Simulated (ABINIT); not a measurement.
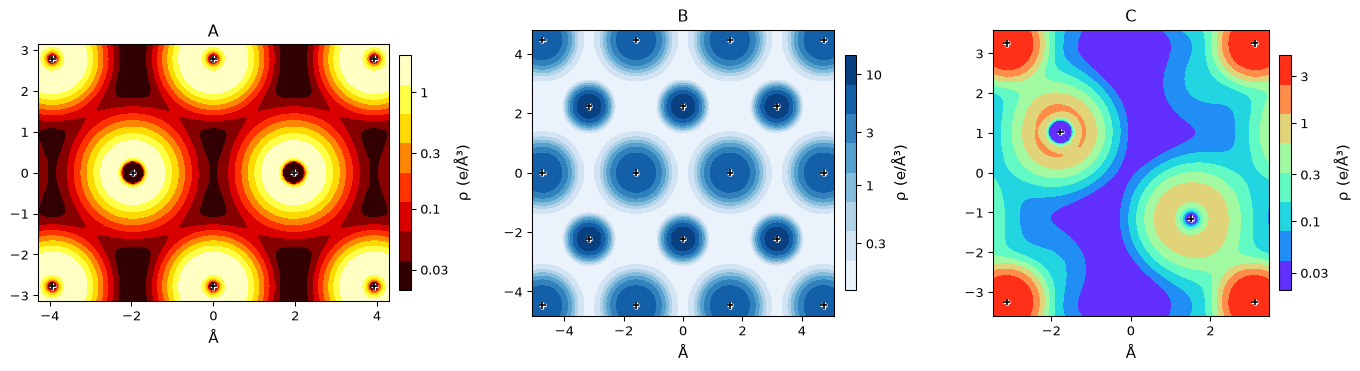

The valence pseudo-density of 3 systems, each on a plane through atoms (crosses mark nuclei in the plane).

Theory: Kohn-Sham DFT of a periodic cell, PBE, JTH PAW PBE v2.0 in ABINIT 10.8.3.

System 1: RbCl, the (110) plane of the conventional cell. Space group Pm-3m; a cell that goes back to a database of computed crystals (as listed there, or changed since), not necessarily the ambient phase.

```
Rb Cl
1.0
     3.93597    0.00000    0.00000
     0.00000    3.93597    0.00000
     0.00000    0.00000    3.93597
Rb Cl
1 1
Direct
  0.00000 0.00000 0.00000
  0.50000 0.50000 0.50000
```

System 2: MgPd, the (011) plane of the conventional cell. Space group Pm-3m; computed pressure about 3 GPa in this cell.

System 3: ZrSeS, the (110) plane of the conventional cell. Space group P1; a cell that goes back to a database of computed crystals (as listed there, or changed since), not necessarily the ambient phase; not relaxed (largest force 0.4 eV/Å).

```
Zr Se S
1.0
     1.87501   -3.24762    0.00000
     1.87501    3.24762    0.00000
     0.00000    0.00000    6.23482
Zr Se S
1 1 1
Cartesian
  1.8771 3.1791 0.0937
  1.8580 1.0910 4.7189
  1.9084 -1.0940 1.4401
```

Q: Which map belongs to which system?

A: Panel A is system 1, RbCl: the plane holds Rb and Cl. Rb–Cl (3.41 Å): ρ is about 0.07 e/Å³ halfway. Panel B is system 2, MgPd: the plane holds Pd and Mg. Mg–Pd (2.74 Å): ρ is about 0.22 e/Å³ halfway. Panel C is system 3, ZrSeS: the plane holds Zr, Se and S. Zr–Se (2.64 Å): ρ at the midpoint is about 0.43 e/Å³.

Time and hardware: 3 timed runs behind this (PBE single point; inputs of 2 to 3 atoms) needed 16 s to 3.5 min of wall time each, on one thread of various Arm Neoverse and Intel Xeon processors. Launch command: `abinit run.abi > log 2>&1`. The hosts were shared with other jobs.
